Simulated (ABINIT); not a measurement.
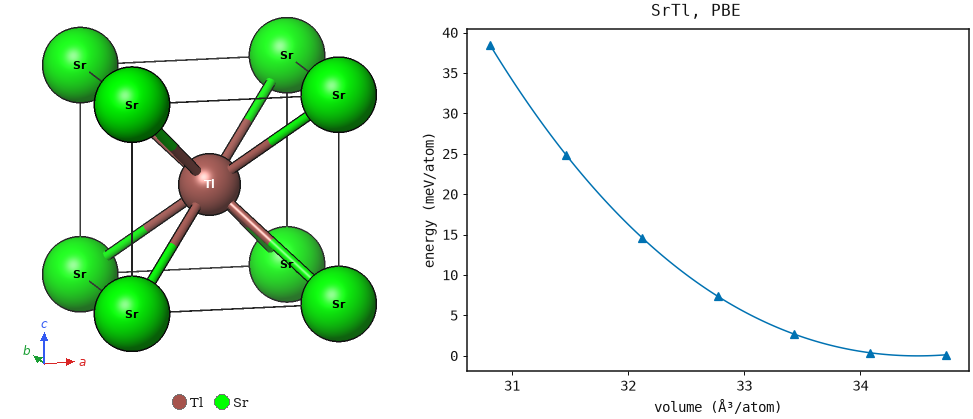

The picture above shows the energy against volume for SrTl, space group Pm-3m (No. 221). The conventional cell is drawn beside the plot.

The given structure:
```
Tl Sr
1.0
     4.03200    0.00000    0.00000
     0.00000    4.03200    0.00000
     0.00000    0.00000    4.03200
Tl Sr
1 1
Direct
  0.50000 0.50000 0.50000
  0.00000 0.00000 0.00000
```

How it was computed, with ABINIT 10.8.3: plane-wave DFT, no spin polarisation; energies at scaled volumes of the given cell, shape and fractions fixed, counted from the fit's minimum, third-order Birch-Murnaghan fit. Level: PBE.

- k mesh: 7×7×7
- occupations: Fermi–Dirac
- smearing width: 0.05 eV
- potentials: JTH PAW PBE v2.0
- wave cutoff: 598.7 eV
- program settings: ecut fine grid 1197.3 eV

This calculation gives: equilibrium volume 34.49 Å³/atom and bulk modulus 24.7 GPa.

Now Sr is replaced by Ca on all its sites, which gives CaTl in the same structure. Predict the effect.

The equilibrium volume falls from 34.49 to 29.42 Å³/atom (−15 %) and the bulk modulus rises from 24.7 to 31.6 GPa (+28 %).

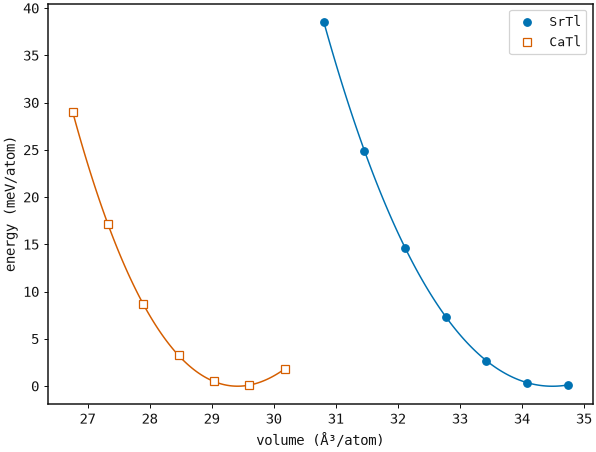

The two results together.

For both, limits of the calculation: pressures at fixed basis lie under the slope of the energies; spin-orbit coupling left out, heavy elements.

V0 and the bulk modulus come from third-order Birch–Murnaghan fits.

Cost: of two timed runs behind this (PBE equation of state; inputs of 2 atoms), the shorter took 2 min of wall time and the longer 2.1 min, on one thread of Arm Neoverse V1. Launch command: `abinit run.abi > log 2>&1`. The hosts were shared with other jobs.
